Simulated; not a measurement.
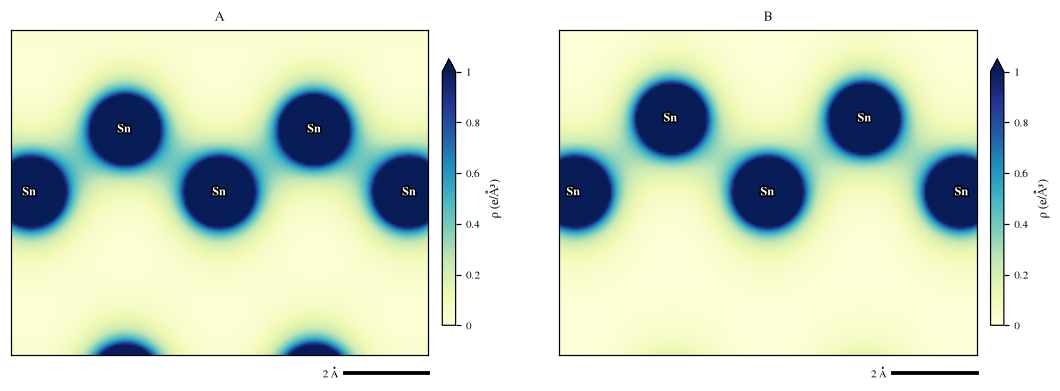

Sn. The valence pseudo-density of two cells that differ in size and shape, on the (101̄) plane of each (indices in the axes of the calculation cell), at one length scale and on one colour scale: B has 37.5 Å³ an atom and A 30.8.

Method: DFT PBEsol, scalar-relativistic, plane waves, PAW.

The larger cell:

```yaml
crystal:
  lattice:
    - [0.00000, 3.53244, 3.00912]
    - [3.53244, 0.00000, 3.00912]
    - [3.53244, 3.53244, 0.00000]
  atoms:
    - { symbol: Sn, position: [0.50000, 0.50000, 0.50000] }
    - { symbol: Sn, position: [0.75000, 0.75000, 0.75000] }
```

The smaller cell: a = 4.542 Å, b = 4.542 Å, c = 4.256 Å, α = 62.06°, β = 62.06°, γ = 55.88°.

What changes from the larger cell to the smaller?

From the larger cell to the smaller, Sn–Sn goes from 2.92 to 2.72 Å, and the density at its midpoint from 0.31 to 0.41 e/Å³; the pressure goes from −2.6 to 7 GPa.

Time and hardware: of two timed runs behind this (PBEsol single point; inputs of 2 atoms), the shorter needed 6.6 s of wall time and the longer 7.9 s, on 2 threads of Intel Xeon 6975P-C (Granite Rapids). The hosts were shared, and the program was a development build.
